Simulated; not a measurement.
The coordinates of a crystal:

```xyz
2
Lattice="2.8335 0.0000 0.0000 0.0000 2.8335 0.0000 0.0000 0.0000 2.8335" Properties=species:S:1:pos:R:3 pbc="T T T"
Al    0.0000    0.0000    0.0000
Cu    1.4167    1.4167    1.4167
```

Work out the structure from the coordinates.

The structure is one of AlCu. It takes space group Pm-3m (No. 221) on a primitive cubic lattice. Prototype: caesium chloride (CsCl, B2) type. In the cell are 1 Al, 1 Cu, which makes 1 formula unit. The coordination shell of Al holds eight Cu in a cubic arrangement at 2.45 Å. Cu is surrounded by eight Al in a cubic arrangement at 2.45 Å. Some metal-metal contacts may not be counted. The bonds build a three-dimensional framework.

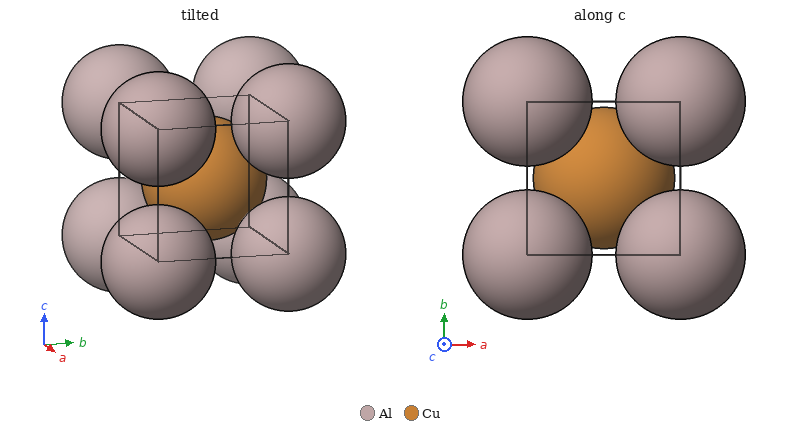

Crystal structure, space-filling style, seen slightly off an axis and along the c axis. The conventional unit cell is drawn as a box.

Provenance: a structure listed in the Materials Project. The cell was then strained or its atoms displaced on purpose. A calculation with the program used it as input.

At this level of theory the cell isn't at rest (compressed, at 23 GPa), so its distances can differ from those at equilibrium, the more so the softer the solid.

The r2SCAN single point behind this (2 atoms in its input) took 6.3 s of wall time on one thread of Arm Neoverse V2, with a peak memory of 0.39 GiB. The command was `dft run input.yaml --threads 1 --pin off --max-ram 2560MiB --backend cpu --events-out ev --progress --plain --runs-dir out`. The host was shared, and the program was a development build.
